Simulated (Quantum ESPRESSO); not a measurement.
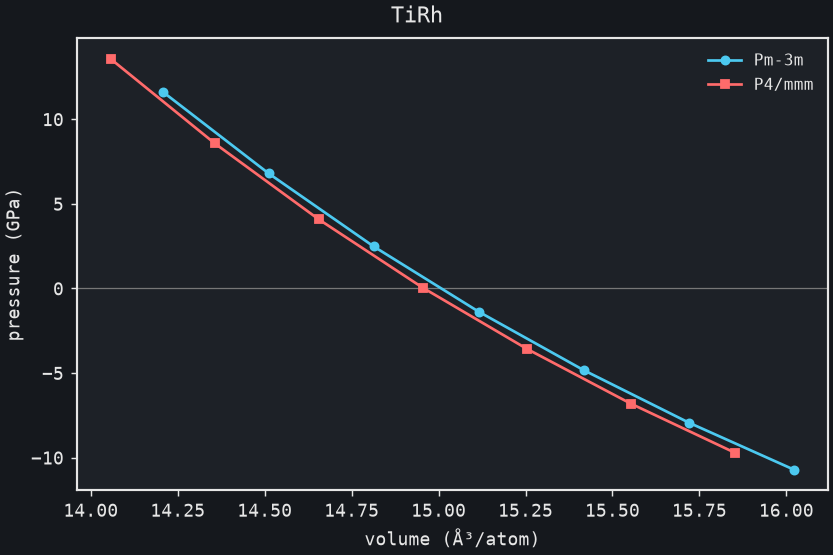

Method: plane-wave DFT, no spin polarisation; energies at scaled volumes of the given cell, shape and fractions fixed, counted from the fit's minimum, third-order Birch-Murnaghan fit (Quantum ESPRESSO 7.5). Level: PBE.

```
       setting                    value
   occupations              Fermi–Dirac
smearing width                  0.05 eV
    potentials  SSSP 1.3 efficiency PBE
   wave cutoff                 816.3 eV
density cutoff                  5987 eV
```

**Figure.** Pressure against volume, with one curve for each structure, for TiRh.

Settings that differ: Pm-3m: k mesh 9×9×9; P4/mmm: k mesh 9×9×8.

The fitted equilibrium volumes, smallest first, are P4/mmm 14.984, Pm-3m 15.030 Å³/atom. The fitted bulk moduli, smallest first, are Pm-3m 187.7, P4/mmm 189.3 GPa. For Pm-3m, the pressure falls from 11.59 GPa at volume 14.21 Å³/atom to −10.72 GPa at 16.02 Å³/atom, and changes sign near 15.01 Å³/atom. For P4/mmm, the pressure falls from 13.56 GPa at volume 14.06 Å³/atom to −9.71 GPa at 15.85 Å³/atom, and changes sign near 14.96 Å³/atom.

One of the inputs:
```
&CONTROL
  calculation = 'scf'
  prefix = 'pwscf'
  outdir = './tmp'
  pseudo_dir = './pseudo'
  tprnfor = .true.
  tstress = .true.
  disk_io = 'nowf'
/
&SYSTEM
  ibrav = 0
  nat = 2
  ntyp = 2
  ecutwfc = 60
  ecutrho = 440
  nbnd = 22
  occupations = 'smearing'
  smearing = 'fd'
  degauss = 0.00367493
/
&ELECTRONS
  conv_thr = 4d-10
  electron_maxstep = 120
  mixing_beta = 0.5
/
ATOMIC_SPECIES
Rh   102.9055 Rh_ONCV_PBE-1.0.oncvpsp.upf
Ti    47.8670 ti_pbe_v1.4.uspp.F.UPF
CELL_PARAMETERS angstrom
   2.9880000000    0.0000000000    0.0000000000
   0.0000000000    2.9880000000    0.0000000000
   0.0000000000    0.0000000000    3.3500000000
ATOMIC_POSITIONS crystal
Rh     0.0000000000    0.0000000000    0.0000000000
Ti     0.5000000000    0.5000000000    0.5000000000
K_POINTS automatic
9 9 8 0 0 0
```

Command:
```bash
OMP_NUM_THREADS=1 pw.x -in pw.in > pw.out
```

Of two timed runs behind this (PBE equation of state; inputs of 2 atoms), the shorter needed 3.1 min of wall time and the longer 5.3 min, on one thread of Arm Neoverse V1 or Arm Neoverse V2. The hosts were shared with other jobs.
